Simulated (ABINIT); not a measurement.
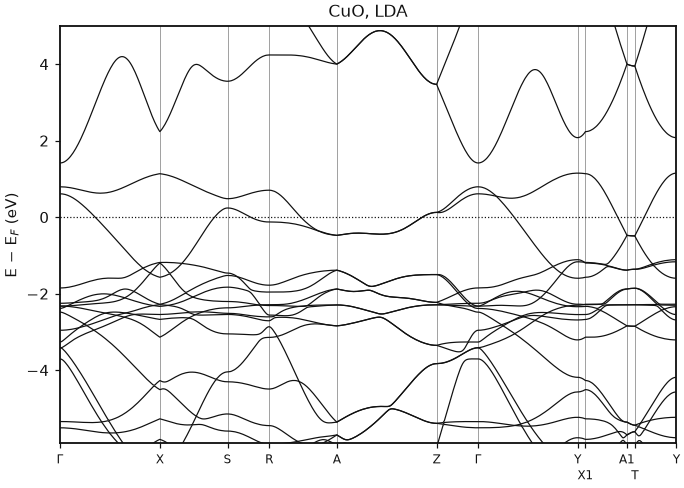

Describe the figure.

Band structure of CuO, space group Cccm (No. 66), 4 atoms in the primitive cell (a = 2.93 Å, b = 2.93 Å, c = 5.16 Å, α = 90.00°, β = 90.00°, γ = 94.49°). Method: LDA, JTH PAW LDA v2.0, no spin polarisation, no spin-orbit coupling, 9×9×5 k mesh, 707 eV cutoff, Fermi-Dirac smearing of 0.05 eV (ABINIT). Energies are counted from the Fermi level. The path runs straight from each named point to the next.

A metal: 2 bands cross the Fermi level along this path. At Z the nearest levels lie 1.50 eV below and 0.12 eV above the Fermi level.

The run has no spin polarisation, though such a crystal can be magnetic. Semilocal functionals often make such compounds metallic where correlation or magnetic order opens a gap, which also shifts bond lengths. The cell is at −12 GPa in this functional. The usual form of CuO is monoclinic. In reduced coordinates of the cell that was run, X is (0.464, 0.464, 0), S is (0, 0.5, 0), R is (0, 0.5, 0.5), A is (0.464, 0.464, 0.5), Z is (0, 0, 0.5), Y is (−0.5, 0.5, 0), X1 is (−0.464, 0.536, 0), A1 is (−0.464, 0.536, 0.5) and T is (−0.5, 0.5, 0.5).

Run time: the LDA band structure behind this (4 atoms in its input) took 11 min (wall time) on one thread of Arm Neoverse V2. Launch command: `abinit run.abi > log 2>&1`. The host was shared with other jobs.
